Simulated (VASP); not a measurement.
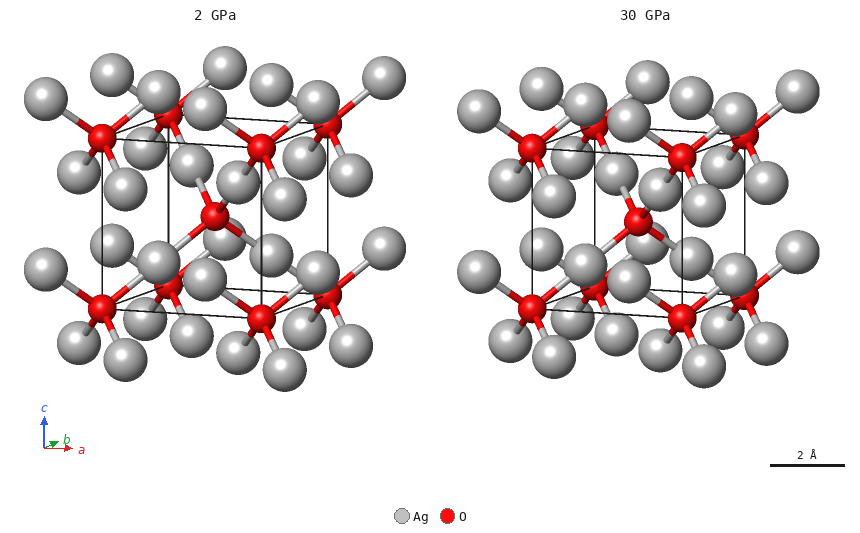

Crystalline Ag2O (set up in Pn-3m), relaxed (cell and atoms) at several target pressures. The picture shows the first and the last member. The picture is a ball-and-stick view of the cell of the calculation, seen slightly off an axis.

Computed with VASP 6.6.1: PBEsol, VASP PAW PBE potentials, recommended. Settings: plane-wave cutoff 600 eV; k-point mesh 5 × 5 × 5; occupations fermi-dirac; smearing width 0.05 eV; no spin polarisation.

```csv
pressure (GPa),volume (Å³/atom),a (Å)
2,16.969,4.669
5,16.496,4.626
10,?,?
20,14.881,4.470
30,14.166,4.397
```

One row is withheld. What does the calculation give there?

Answer. A parabola through three neighbouring rows (2, 5, 20) gives, with Lagrange weights, (−0.9259)(16.969) + (1.7778)(16.496) + (0.1481)(14.881) = 15.819 Å³/atom. The calculation gives 15.847 Å³/atom (a = 4.564 Å). The estimate is 0.028 Å³/atom too low. From the first member to the last: Ag–O 2.022 → 1.904 Å.

The whole series:

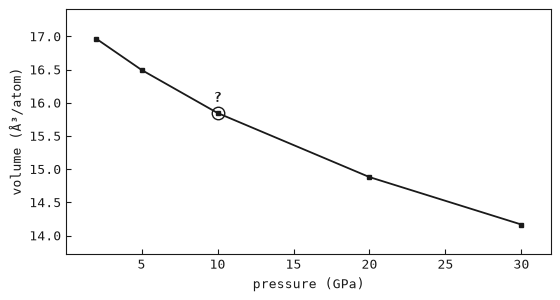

Timing: 5 timed runs behind this (PBEsol cell relaxation; inputs of 6 atoms) took 83 s to 2.8 min of wall time each (median 2.4 min), on one MPI rank of Intel Xeon Platinum 8488C (Sapphire Rapids). Launch command: `mpirun -np 1 vasp_std > vasp.out`. The hosts were shared with other jobs.
